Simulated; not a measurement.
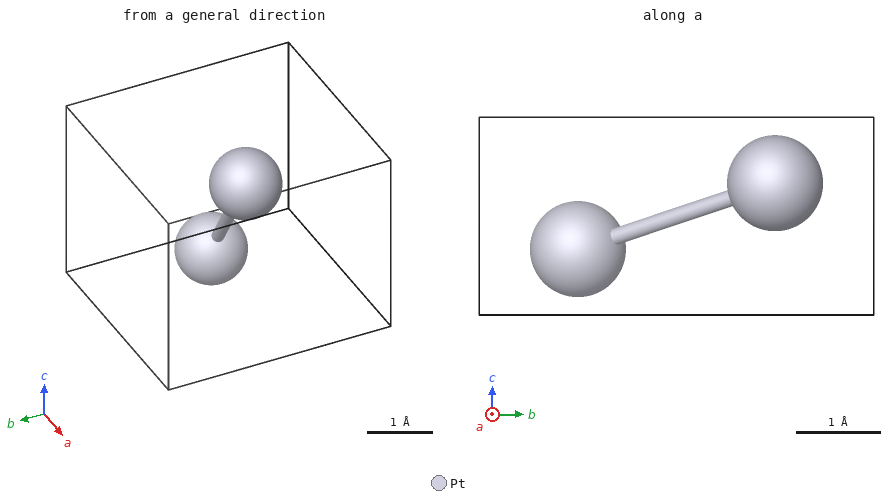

Drawn in the ball-and-stick manner and seen from a general direction and along the a axis. Thin lines show the conventional unit cell, with boundary atoms drawn in all their periodic places.

Cell parameters: a = 2.73 Å, b = 4.71 Å, c = 2.73 Å, α = 90.00°, β = 120.00°, γ = 90.00°.

Give the number of atoms in the outlined cell.

Answer. 2 (platinum), counting shared atoms by their share.

Space group?

Answer. P2_1/m (No. 11), with Pt on 2e.

How do the bonded atoms link up through the crystal?

Answer. The bonds build a three-dimensional framework.

The structure was taken from a structure listed in the Materials Project. The cell was then strained or its atoms displaced on purpose. It went into a calculation with the program.

Timing: the PBEsol single point behind this (2 atoms in its input) took 10 s (wall time) on 2 threads of AMD EPYC 9R45 (Zen 5), with a peak memory of 1.4 GiB. The host was shared, so the time is rough. The program was a development build.
